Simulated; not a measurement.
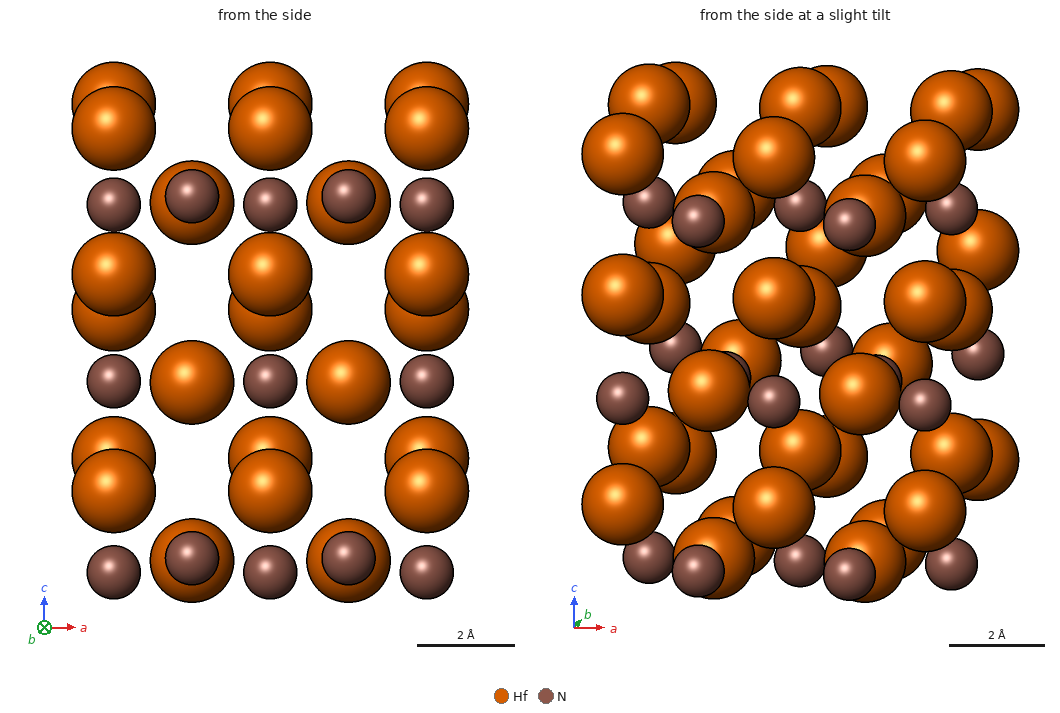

A spheres-only picture of a periodic slab, seen from the side and from the side at a slight tilt. The surface normal points up in side views; the vacuum is left out. 2×1 cells are drawn in the plane, with atoms at the edges repeated.

The cell holds 12 Hf, 6 N. The slab was cut from bulk Hf2N (P4_2/mnm).

### What is the thickness of the slab?

About 10 Å from the lowest to the highest atom.

### On which plane does the slab lie?

(1 1 0).

Method used: unnamed code, DFT PBEsol, scalar-relativistic, plane waves, PAW. It ran with plane-wave cutoff 420 eV, the zone sampled with 11×5×1 points, Gaussian smearing of 0.1 eV, no spin polarisation.

### Give the work function of each face.

3.43 eV at the top and 2.85 eV at the bottom.

The structure comes from a structure based on an entry of the Materials Project, from which, or from its relaxed cell, a slab was cut. The atoms were relaxed in a fixed cell with DFT PBEsol, scalar-relativistic, plane waves, PAW.

Run time: a run of the PBEsol relaxation behind this (18 atoms in its input) needed 11 min (wall time) on 4 threads of Arm Neoverse V1, with a peak memory of 3.4 GiB. The host was shared, and the program was a development build.
